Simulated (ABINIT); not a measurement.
**TiSi: geometry relaxation (part 1 of 4)**

TiSi (2 atoms in the cell), computed with Kohn-Sham DFT of a periodic cell, PBEsol, PseudoDojo NC SR PBEsol v0.4.1 standard, no spin polarisation (ABINIT 10.8.3).

The structure derives from a Materials Project entry.

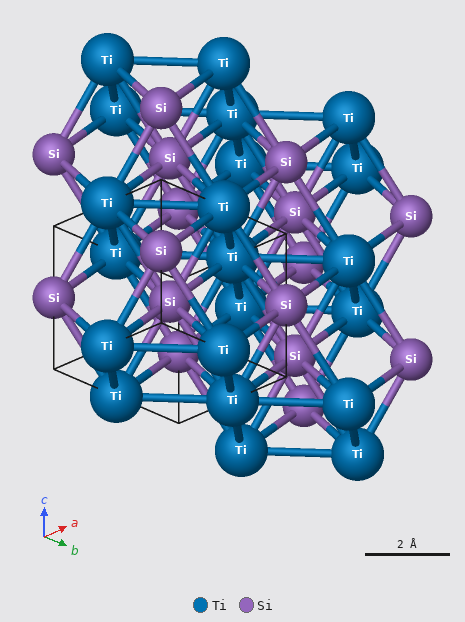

The input geometry (ball-and-stick view of the cell 2 times as large as that of the calculation, set on its symmetry axes, repeated 1 × 2 × 2, seen at an oblique angle). An atom can appear more than once, as a periodic image.

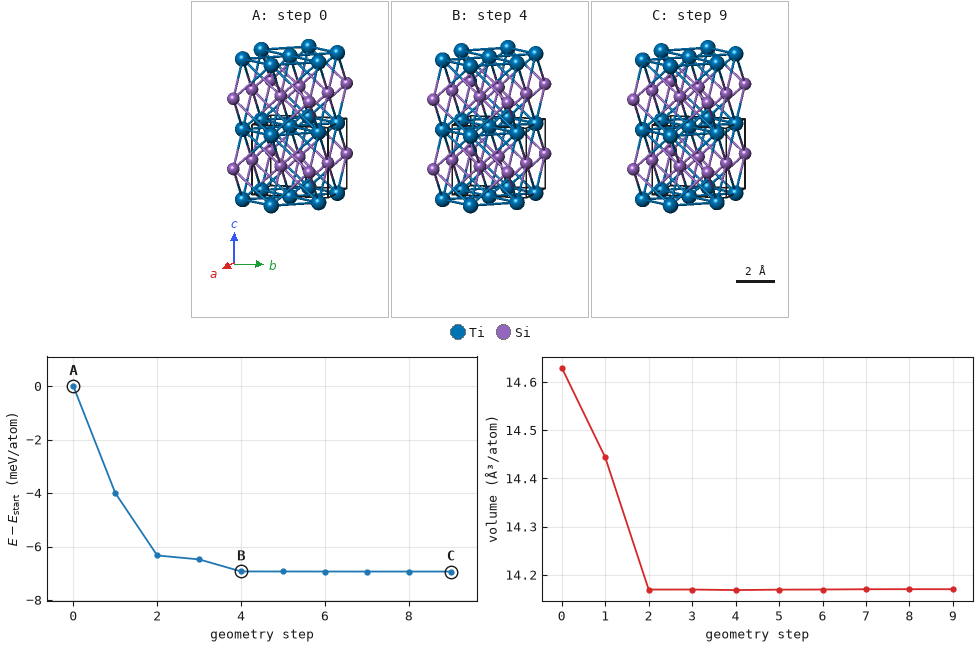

Frames of the relaxation (ball-and-stick view of the cell 2 times as large as that of the calculation, set on its symmetry axes, repeated 2 × 1 × 2, seen slightly off an axis) above the curves, on which the letters mark them (steps are counted from 0).

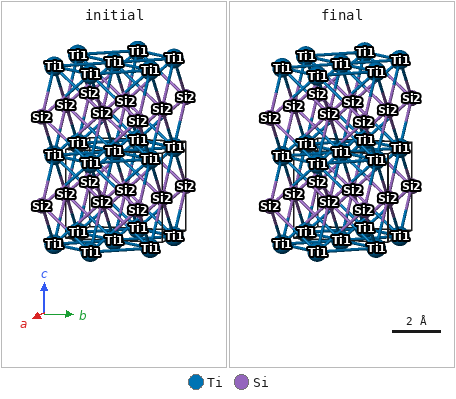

Before (left) and after (right) the relaxation, at one scale (ball-and-stick view of the cell 2 times as large as that of the calculation, set on its symmetry axes, repeated 2 × 1 × 2, seen slightly off an axis). No atom moves by more than 0.005 Å relative to the cell. The volume changes by −3.1 %, with a 3.632 → 3.628 Å (−0.1 %), b 4.235 → 4.142 Å (−2.2 %), c 3.804 → 3.772 Å (−0.8 %). Among the contacts that change: Ti1–Si2 2.846 → 2.801 Å, Ti1–Ti1 2.790 → 2.753 Å. The space group stays Cmmm (No. 65). The energy falls by 6.9 meV per atom in 9 geometry steps. All forces vanish by symmetry, so only the cell relaxes. (Atoms are counted from 1 in the order of the input.)

The input and output of the run follow.

Input:
```
# Pseudopotentials
pp_dirpath "./"
pseudos "Ti.upf, Si.upf"

# Structure
acell 3*1.0
rprim
     3.4320790136    -4.0017293949     0.0000000000
     3.4320790136     4.0017293949     0.0000000000
     0.0000000000     0.0000000000     7.1883934562
ntypat 2
znucl 22 14
natom 2
typat 1 2
chkprim 0
chksymtnons 0
tolsym 1.0e-6
xred
            1/2            1/2            0.0
            0.0            0.0            1/2

# Plane-wave basis
ecut 1142.878222 eV
ecutsm 0.5

# k points
kptopt 1
ngkpt 8 8 5
nshiftk 1
shiftk 0.0 0.0 0.0

# Exchange and correlation
ixc -116133

# Bands and occupations
nband 12
occopt 3
tsmear 0.05 eV

# SCF cycle
nstep 80
tolvrs 1.0e-12

# Output
iomode 3
prteig 0
prtebands 0
prtwf 0
prtden 0

# Relaxation
ionmov 2
optcell 2
ntime 50
tolmxf 2.0e-5
dilatmx 1.08
```

Run as:
```bash
abinit run.abi > log 2>&1
```

Output:
```
.Version 10.8.3 of ABINIT
 Symmetries : space group Cm m m (# 65); Bravais oC (1-face-center ortho.)
================================================================================
 Values of the parameters that define the memory need of the present run
     intxc =       0    ionmov =       2      iscf =       7    lmnmax =       6
     lnmax =       6     mgfft =      48  mpssoang =       3    mqgrid =    3001
     natom =       2  nloc_mem =       1    nspden =       1   nspinor =       1
    nsppol =       1      nsym =       8    n1xccc =    2501    ntypat =       2
    occopt =       3   xclevel =       2
       mpw =        3258          nfft =       62208          nkpt =          63
================================================================================
================================================================================

--------------------------------------------------------------------------------
------------- Echo of variables that govern the present computation ------------
--------------------------------------------------------------------------------
 -outvars: echo values of preprocessed input variables --------
            acell      1.0000000000E+00  1.0000000000E+00  1.0000000000E+00 Bohr
              amu      4.78800000E+01  2.80855000E+01
          chkprim           0
      chksymtnons           0
          dilatmx      1.08000000E+00
             ecut      4.20000000E+01 Hartree
           ecutsm      5.00000000E-01 Hartree
           ionmov           2
                       outvar_i_n : Printing only first  50 k-points.
              ixc     -116133
                       outvar_i_n : Printing only first  50 k-points.
         kptrlatt        8    0    0      0    8    0      0    0    5
          kptrlen      3.59419673E+01
            natom           2
            nband          12
            ngfft          36      36      48
             nkpt          63
            nstep          80
             nsym           8
            ntime          50
           ntypat           2
                       prtocc : prtvol=0, do not print more k-points.
           occopt           3
          optcell           2
           prtden           0
        prtebands           0
           prteig           0
            prtwf           0
            rprim      3.4320790136E+00 -4.0017293949E+00  0.0000000000E+00
                       3.4320790136E+00  4.0017293949E+00  0.0000000000E+00
                       0.0000000000E+00  0.0000000000E+00  7.1883934562E+00
          spgroup          65
           tolmxf      2.00000000E-05
           tolsym      1.00000000E-06
           tolvrs      1.00000000E-12
           tsmear      1.83746611E-03 Hartree
            typat      1  2
                       outvars : Printing only first  50 k-points.
           xangst      1.8161779988E+00  1.0160276721E-19  0.0000000000E+00
                       0.0000000000E+00  0.0000000000E+00  1.9019669987E+00
            xcart      3.4320790136E+00  1.9200140366E-19  0.0000000000E+00
                       0.0000000000E+00  0.0000000000E+00  3.5941967281E+00
             xred      5.0000000000E-01  5.0000000000E-01  0.0000000000E+00
                       0.0000000000E+00  0.0000000000E+00  5.0000000000E-01
            znucl       22.00000   14.00000

================================================================================

 chkinp: Checking input parameters for consistency.

================================================================================
== DATASET  1 ==================================================================

--- !DatasetInfo
iteration_state: {dtset: 1, }
dimensions: {natom: 2, nkpt: 63, mband: 12, nsppol: 1, nspinor: 1, nspden: 1, mpw: 3258, }
cutoff_energies: {ecut:  42.0, pawecutdg:  -1.0, }
electrons: {nelect:   1.60000000E+01, charge:   0.00000000E+00, occopt:   3.00000000E+00, tsmear:   1.83746611E-03, }
meta: {optdriver: 0, ionmov: 2, optcell: 2, iscf: 7, paral_kgb: 0, }
...

 Real(R)+Recip(G) space primitive vectors, cartesian coordinates (Bohr,Bohr^-1):
 R(1)=  3.4320790 -4.0017294  0.0000000  G(1)=  0.1456843 -0.1249460  0.0000000
 R(2)=  3.4320790  4.0017294  0.0000000  G(2)=  0.1456843  0.1249460  0.0000000
 R(3)=  0.0000000  0.0000000  7.1883935  G(3)=  0.0000000  0.0000000  0.1391131
 Unit cell volume ucvol=  1.9745441E+02 bohr^3
 Angles (23,13,12)=  9.00000000E+01  9.00000000E+01  9.87639873E+01 degrees

 getcut: wavevector=  0.0000  0.0000  0.0000  ngfft=  36  36  48
         ecut(hartree)=     48.989   => boxcut(ratio)=   2.11932

--- Pseudopotential description ------------------------------------------------
- pspini: atom type   1  psp file is ./Ti.upf
  22.00000  12.00000  180301                  znucl, zion, pspdat
12 -116133 2 -1 1586                          pspcod,pspxc,lmax,lloc,mmax
     nproj     2     2     2

- pspini: atom type   2  psp file is ./Si.upf
  14.00000   4.00000  180301                  znucl, zion, pspdat
12 -116133 2 -1 1510                          pspcod,pspxc,lmax,lloc,mmax
     nproj     2     2     2

   3.62142215E+02                                ecore*ucvol(ha*bohr**3)
--------------------------------------------------------------------------------

================================================================================

=== [ionmov= 2] Broyden-Fletcher-Goldfarb-Shanno method (forces)
================================================================================

--- Iteration: ( 1/50) Internal Cycle: (1/1)
--------------------------------------------------------------------------------

---SELF-CONSISTENT-FIELD CONVERGENCE--------------------------------------------

--- !BeginCycle
iteration_state: {dtset: 1, itime: 1, icycle: 1, }
solver: {iscf: 7, nstep: 80, nline: 4, wfoptalg: 0, }
tolerances: {tolvrs: 1.00E-12, }
...

     iter   Etot(hartree)      deltaE(h)  residm     vres2
 ETOT  1  -63.483559740925    -6.348E+01 1.557E-01 8.856E+01
 ETOT  2  -63.494983879199    -1.142E-02 1.352E-01 6.704E+02
 ETOT  3  -63.573346701050    -7.836E-02 2.653E-02 3.482E+01
 ETOT  4  -63.577515492950    -4.169E-03 2.007E-02 1.853E-01
 ETOT  5  -63.577548901897    -3.341E-05 4.057E-03 2.444E-03
 ETOT  6  -63.577549769206    -8.673E-07 3.903E-03 2.003E-03
 ETOT  7  -63.577550069406    -3.002E-07 5.735E-03 6.606E-06
 ETOT  8  -63.577550083511    -1.411E-08 3.323E-03 2.846E-06
 ETOT  9  -63.577550086481    -2.970E-09 4.516E-03 3.666E-08
 ETOT 10  -63.577550087043    -5.624E-10 1.870E-03 1.781E-08
 ETOT 11  -63.577550087163    -1.198E-10 2.082E-03 5.358E-10
 ETOT 12  -63.577550087192    -2.862E-11 9.254E-04 7.224E-10
 ETOT 13  -63.577550087195    -3.162E-12 7.247E-04 2.538E-11
 ETOT 14  -63.577550087196    -1.243E-12 7.768E-04 1.555E-11
 ETOT 15  -63.577550087195     7.745E-13 5.207E-04 1.706E-12
 ETOT 16  -63.577550087197    -1.855E-12 6.636E-04 7.068E-13

 At SCF step   16       vres2   =  7.07E-13 < tolvrs=  1.00E-12 =>converged.

 Cartesian components of stress tensor (hartree/bohr^3)
  sigma(1 1)=  1.13308799E-04  sigma(3 2)=  0.00000000E+00
  sigma(2 2)=  1.68450987E-04  sigma(3 1)=  0.00000000E+00
  sigma(3 3)=  1.43867065E-04  sigma(2 1)=  0.00000000E+00

--- !ResultsGS
iteration_state: {dtset: 1, itime: 1, icycle: 1, }
comment   : Summary of ground state results
lattice_vectors:
- [  3.4320790,  -4.0017294,   0.0000000, ]
- [  3.4320790,   4.0017294,   0.0000000, ]
- [  0.0000000,   0.0000000,   7.1883935, ]
lattice_lengths: [   5.27191,    5.27191,    7.18839, ]
lattice_angles: [ 90.000,  90.000,  98.764, ] # degrees, (23, 13, 12)
lattice_volume:   1.9745441E+02
convergence: {deltae: -1.855E-12, res2:  7.068E-13, residm:  6.636E-04, diffor: null, }
etotal    :  -6.35775501E+01
entropy   :   0.00000000E+00
fermie    :   3.73847352E-01
cartesian_stress_tensor: # hartree/bohr^3
- [  1.13308799E-04,   0.00000000E+00,   0.00000000E+00, ]
- [  0.00000000E+00,   1.68450987E-04,   0.00000000E+00, ]
- [  0.00000000E+00,   0.00000000E+00,   1.43867065E-04, ]
pressure_GPa:  -4.1741E+00
xred      :
- [  5.0000E-01,   5.0000E-01,   0.0000E+00, Ti]
- [  0.0000E+00,   0.0000E+00,   5.0000E-01, Si]
cartesian_forces: # hartree/bohr
- [ -0.00000000E+00,  -0.00000000E+00,  -0.00000000E+00, ]
- [ -0.00000000E+00,  -0.00000000E+00,  -0.00000000E+00, ]
force_length_stats: {min:   0.00000000E+00, max:   0.00000000E+00, mean:   0.00000000E+00, }
...

 Integrated electronic density in atomic spheres:
 ------------------------------------------------
 Atom  Sphere_radius  Integrated_density
    1        2.00000          9.59024103
    2        2.00000          1.73951504

---OUTPUT-----------------------------------------------------------------------

 Cartesian coordinates (xcart) [bohr]
  3.43207901360000E+00  1.92001403664921E-19  0.00000000000000E+00
  0.00000000000000E+00  0.00000000000000E+00  3.59419672810000E+00
 Reduced coordinates (xred)
  5.00000000000000E-01  5.00000000000000E-01  0.00000000000000E+00
  0.00000000000000E+00  0.00000000000000E+00  5.00000000000000E-01
 Cartesian forces (fcart) [Ha/bohr]; max,rms= 0.00000E+00 0.00000E+00 (free atoms)
 -0.00000000000000E+00 -0.00000000000000E+00 -0.00000000000000E+00
 -0.00000000000000E+00 -0.00000000000000E+00 -0.00000000000000E+00
 Gradient of E wrt nuclear positions in reduced coordinates (gred)
 -0.00000000000000E+00  0.00000000000000E+00  0.00000000000000E+00
 -0.00000000000000E+00  0.00000000000000E+00  0.00000000000000E+00
 Scale of Primitive Cell (acell) [bohr]
  1.00000000000000E+00  1.00000000000000E+00  1.00000000000000E+00
 Real space primitive translations (rprimd) [bohr]
  3.43207901360000E+00 -4.00172939490000E+00  0.00000000000000E+00
  3.43207901360000E+00  4.00172939490000E+00  0.00000000000000E+00
  0.00000000000000E+00  0.00000000000000E+00  7.18839345620000E+00
 Unitary Cell Volume (ucvol) [Bohr^3]=  1.97454406847938E+02
 Angles (23,13,12)= [degrees]
  9.00000000000000E+01  9.00000000000000E+01  9.87639872533870E+01
 Lengths [Bohr]
  5.27190710327869E+00  5.27190710327869E+00  7.18839345620000E+00
 Stress tensor in cartesian coordinates (strten) [Ha/bohr^3]
  1.13308798938047E-04  0.00000000000000E+00  0.00000000000000E+00
  0.00000000000000E+00  1.68450987001032E-04  0.00000000000000E+00
  0.00000000000000E+00  0.00000000000000E+00  1.43867065374313E-04
 Total energy (etotal) [Ha]= -6.35775500871972E+01

--- Iteration: ( 2/50) Internal Cycle: (1/1)
--------------------------------------------------------------------------------

---SELF-CONSISTENT-FIELD CONVERGENCE--------------------------------------------

--- !BeginCycle
iteration_state: {dtset: 1, itime: 2, icycle: 1, }
solver: {iscf: 7, nstep: 80, nline: 4, wfoptalg: 0, }
tolerances: {tolvrs: 1.00E-12, }
...
```

The PBEsol cell relaxation behind this (2 atoms in its input) took 9.1 min (wall time) on one thread of Arm Neoverse V2. The host was shared, so the time is rough.
